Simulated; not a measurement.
Consider Sr2FeRuO6.

Space group Fm-3m; not relaxed (largest force 0.3 eV/Å); the calculation finds a residual pressure of about −2 GPa at this fixed cell; spin-polarised. Net moment 2.0 μB in the 10-atom cell of the calculation; other magnetic orders weren't tried. The cell comes from a database of computed structures, not from a measurement.

```
CELL_PARAMETERS angstrom
7.94261 0.00000 0.00000
0.00000 7.94261 0.00000
0.00000 0.00000 7.94261
ATOMIC_POSITIONS crystal
Sr 0.25000 0.25000 0.25000
Sr 0.75000 0.75000 0.25000
Sr 0.75000 0.25000 0.75000
Sr 0.25000 0.75000 0.75000
Sr 0.75000 0.25000 0.25000
Sr 0.25000 0.75000 0.25000
Sr 0.25000 0.25000 0.75000
Sr 0.75000 0.75000 0.75000
Fe 0.00000 0.00000 0.00000
Fe 0.50000 0.50000 0.00000
Fe 0.50000 0.00000 0.50000
Fe 0.00000 0.50000 0.50000
Ru 0.50000 0.00000 0.00000
Ru 0.00000 0.50000 0.00000
Ru 0.00000 0.00000 0.50000
Ru 0.50000 0.50000 0.50000
O 0.50000 0.00000 0.24792
O 0.00000 0.50000 0.24792
O 0.00000 0.00000 0.74792
O 0.50000 0.50000 0.74792
O 0.00000 0.00000 0.25208
O 0.50000 0.50000 0.25208
O 0.50000 0.00000 0.75208
O 0.00000 0.50000 0.75208
O 0.00000 0.25208 0.00000
O 0.50000 0.75208 0.00000
O 0.50000 0.25208 0.50000
O 0.00000 0.75208 0.50000
O 0.50000 0.24792 0.00000
O 0.00000 0.74792 0.00000
O 0.00000 0.24792 0.50000
O 0.50000 0.74792 0.50000
O 0.25208 0.00000 0.00000
O 0.75208 0.50000 0.00000
O 0.75208 0.00000 0.50000
O 0.25208 0.50000 0.50000
O 0.74792 0.00000 0.00000
O 0.24792 0.50000 0.00000
O 0.24792 0.00000 0.50000
O 0.74792 0.50000 0.50000
```

Computed with DFT PBE, scalar-relativistic, plane waves, PAW.

How does the converged density differ from a superposition of free atoms?

Answer. O–Ru (1.97 Å): Δρ is −0.03 e/Å³ at the midpoint (close to a masked core, so read it with care).
- Fe–O (2.00 Å): Δρ is +0.02 e/Å³ at the midpoint (close to a masked core, so read it with care).
- O–Sr (2.81 Å): Δρ is −0.010 e/Å³ at the midpoint, so little or no bond charge builds up halfway.
- Fe–Sr (3.44 Å): Δρ is −0.03 e/Å³ at the midpoint.
- Over the whole cell, outside the masked cores, the largest gain lies at the edge of the masked core of O, and the largest loss lies at the edge of the masked core of Ru.
- The rearranged charge, half the integral of |Δρ|, is about 0.25 e an atom.
- Bader charges: Sr +1.61, Fe +1.73, Ru +1.94 and O −1.15 e.

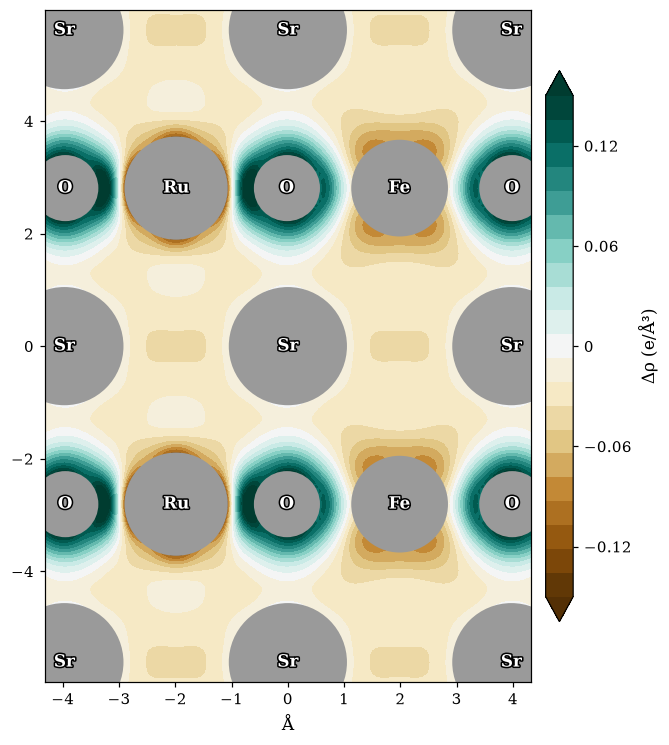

Computed deformation density: a map on the (011) plane of the conventional cell of the magnetic structure, with grey discs over the atomic cores.

Cores are masked to 1.0 Å (Sr), 0.9 Å (Fe), 0.9 Å (Ru) and 0.6 Å (O).

Core electrons are frozen (PAW), so the fields are smoothed inside the atomic spheres.

The run behind this (10 atoms in its input) needed 93 s of wall time on 2 threads of Arm Neoverse N1, with a peak memory of 0.62 GiB. Launch command: `dft run input.yaml --threads 2 --pin off --max-ram 4096MiB --backend cpu --events-out ev --progress --plain --runs-dir out`. The host was shared, so the time is rough. The program was a development build.
